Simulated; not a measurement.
# Sn$_{4}$O$_{8}$F (cell charge −1, with a compensating background) (cell with a defect): what the fields show

Input file:

```
crystal:
  lattice:
    - [0.0, 4.8271903452, -3.2381522545]
    - [0.0, -4.8271903452, -3.2381522545]
    - [-4.8271903452, 0.0, 3.2381522545]
  atoms:
    - { symbol: Sn, position: [0.25, 0.75, 0.5] }
    - { symbol: Sn, position: [0.75, 0.25, 0.5] }
    - { symbol: Sn, position: [0.0, 0.0, 0.0] }
    - { symbol: Sn, position: [0.5, 0.5, 0.0] }
    - { symbol: O, position: [0.5565765234, 0.75, 0.8065765234] }
    - { symbol: O, position: [0.0565765234, 0.25, 0.8065765234] }
    - { symbol: O, position: [0.9434234766, 0.75, 0.1934234766] }
    - { symbol: O, position: [0.4434234766, 0.25, 0.1934234766] }
    - { symbol: O, position: [0.5, 0.1934234766, 0.6934234766] }
    - { symbol: O, position: [0.0, 0.6934234766, 0.6934234766] }
    - { symbol: O, position: [0.5, 0.8065765234, 0.3065765234] }
    - { symbol: O, position: [0.0, 0.3065765234, 0.3065765234] }
    - { symbol: F, position: [0.851703637, 0.4991066972, 0.833723084] }
total_charge: -1
basis:
  ecutwfc: 420
  xc_grid: 2
kpoints:
  mp_grid: { grid: [3, 3, 3], shift: [0.0, 0.0, 0.0] }
hamiltonian:
  xc: pbe
scf:
  occupations: { method: gaussian, width: 0.02 }
output:
  forces: true
  stress: false
  eigenvalues: true
  write_density: true
  write_potential: true
  elf: true
  volumetric_format: npy
relax:
  adjacent_minimum: "off"
  f_tol: 0.02
  max_steps: 60
```

Launched as:

```sh
dft run input.yaml --threads 4 --pin off --max-ram 10240MiB --backend cpu --events-out ev --progress --plain --runs-dir out
```

The fields are those of the run's last geometry, not of the input's.

The calculation used DFT PBE, scalar-relativistic, plane waves, PAW.

The density is the valence pseudo-density of a PAW calculation; it isn't the true density close to the nuclei.

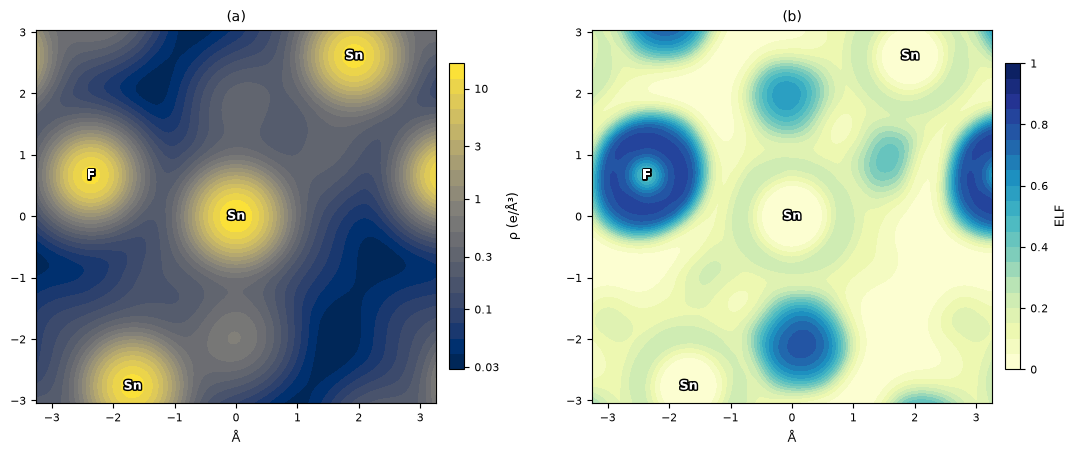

Figure 1. (a) valence pseudo-density; (b) ELF on the (001) plane of the calculation cell.

Q: Describe what can be read from this map.

A: The plane passes through Sn and F nuclei.
Atoms just off the plane (O, 0.8 Å away) can leave unmarked features too.
Sn–F (2.46 Å): the density is about 0.24 e/Å³ at the midpoint; the ELF is about 0.10 at the midpoint (no localised pair shows between them).
Between the atoms the lowest density in this plane is 0.03 e/Å³.

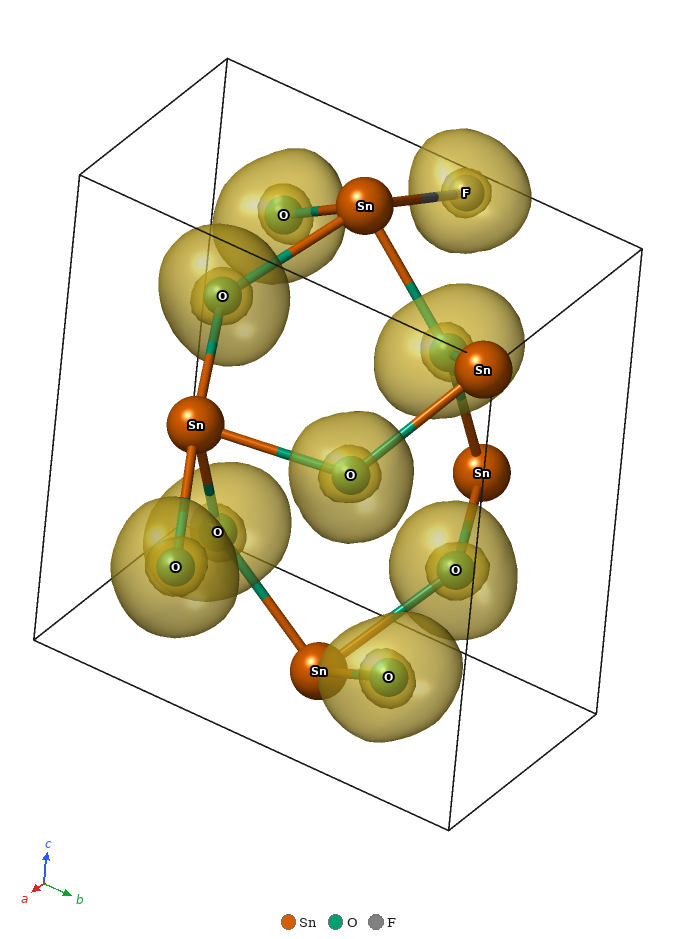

Figure 2. Isosurface of the ELF at 0.7 (yellow), seen slightly off an axis. Core shells and regions of very low density are left out. Sticks mark near contacts.

Q: Where are the electrons localised?

A: The surface consists of one region wrapped around F (its valence shell) and eight regions wrapped around O (the valence shell of each), counted in one cell of 13 atoms. Any copies at cell faces, edges or corners count once.


Sn–O (2.06 Å): the ELF peaks at about 0.80 in the valence shell of O, 0.6 Å from its nucleus, and is about 0.25 at the midpoint; no localised pair shows between them. Sn–F (2.45 Å): the ELF is about 0.10 at the midpoint: no shared electron pair shows on this line.

Q: Metal or insulator at this level of theory?

A: It is gapped, with a Kohn–Sham gap of 0.58 eV at the computed k-points (the band edges may lie off the mesh, which would make the gap smaller).

A run of the PBE relaxation behind this (13 atoms in its input) took 60 s on 4 threads of Intel Xeon Platinum 8488C (Sapphire Rapids), with a peak memory of 0.65 GiB. The host was shared with other jobs. The program was a development build.
